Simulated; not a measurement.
System: TiB₁₇N₁₈ (cell charge +1, with a compensating background) (cell with a defect).

```
CELL_PARAMETERS angstrom
3.76827 -6.52684 0.00000
-7.53654 0.00000 0.00000
0.00000 0.00000 -8.34316
ATOMIC_POSITIONS crystal
Ti 0.44439 0.55575 0.91256
B 0.10752 0.55470 0.76577
B 0.78141 0.55460 0.76671
B 0.44507 0.21824 0.76678
B 0.10758 0.21835 0.76617
B 0.77807 0.22178 0.74613
B 0.44501 0.89232 0.76557
B 0.11126 0.88840 0.76006
B 0.78146 0.89226 0.76589
B 0.55731 0.44371 0.22001
B 0.21853 0.44372 0.21979
B 0.88851 0.44494 0.23014
B 0.55608 0.11251 0.23014
B 0.22186 0.11161 0.22864
B 0.88850 0.11252 0.22994
B 0.55730 0.78249 0.21971
B 0.22186 0.77916 0.22847
B 0.88941 0.77916 0.22857
N 0.44441 0.55660 0.19418
N 0.11114 0.55661 0.22695
N 0.77756 0.55662 0.22732
N 0.44440 0.22346 0.22739
N 0.11113 0.22343 0.22696
N 0.77770 0.22332 0.23079
N 0.44441 0.88988 0.22693
N 0.11105 0.88997 0.23062
N 0.77759 0.88989 0.22687
N 0.56463 0.43503 0.79831
N 0.20499 0.43530 0.79617
N 0.88902 0.44394 0.74657
N 0.55586 0.11077 0.74655
N 0.22257 0.11088 0.76502
N 0.88913 0.11065 0.74669
N 0.56435 0.79464 0.79563
N 0.22252 0.77720 0.76438
N 0.88875 0.77710 0.76488
```

The program warned that a starting moment wasn't kept; spin-polarised, but the moments vanished.

Computed with DFT PBE, scalar-relativistic, plane waves, PAW.

Predict the valence pseudo-density and electron localisation function between the atoms.

B–N (1.43 Å): ρ at the midpoint is about 1.9 e/Å³; the ELF peaks at about 0.95 between the atoms, as expected for a polar covalent bond.
Ti–N (1.84 Å): the density is about 1.1 e/Å³ at the midpoint; the ELF peaks at about 0.85 in the valence shell of N, 0.6 Å from its nucleus, and is about 0.40 at the midpoint.
B–N (1.49 Å): the density is about 1.6 e/Å³ at the midpoint; the ELF peaks at about 0.95 between the atoms: a polar covalent bond.

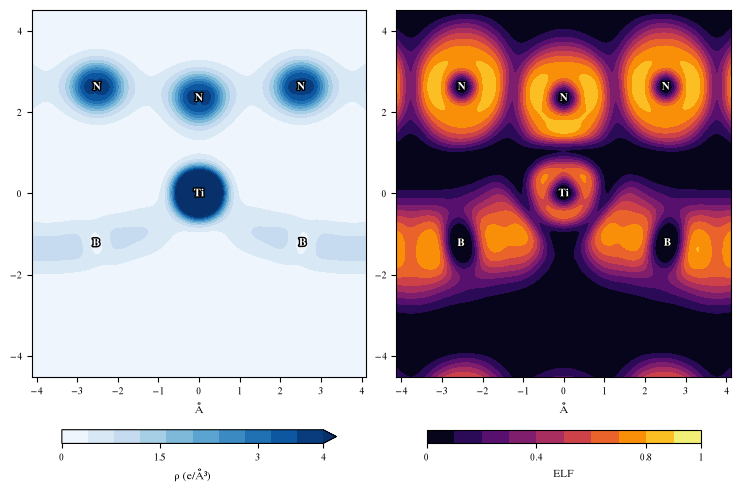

Computed valence pseudo-density and electron localisation function on the (010) plane of the calculation cell, in this order. Atoms just off the plane (B, 0.7 Å away and N, 0.7 Å away) can leave unmarked features too.

The density is the valence pseudo-density of a PAW calculation; it isn't the true density close to the nuclei.

Run time: the PBE relaxation behind this (36 atoms in its input) took 2.2 min on 4 threads of Arm Neoverse V2, with a peak memory of 1.7 GiB. The command was `dft run input.yaml --threads 4 --pin off --max-ram 10240MiB --backend cpu --events-out ev --progress --plain --runs-dir out`. The host was shared with other jobs. The program was a development build.
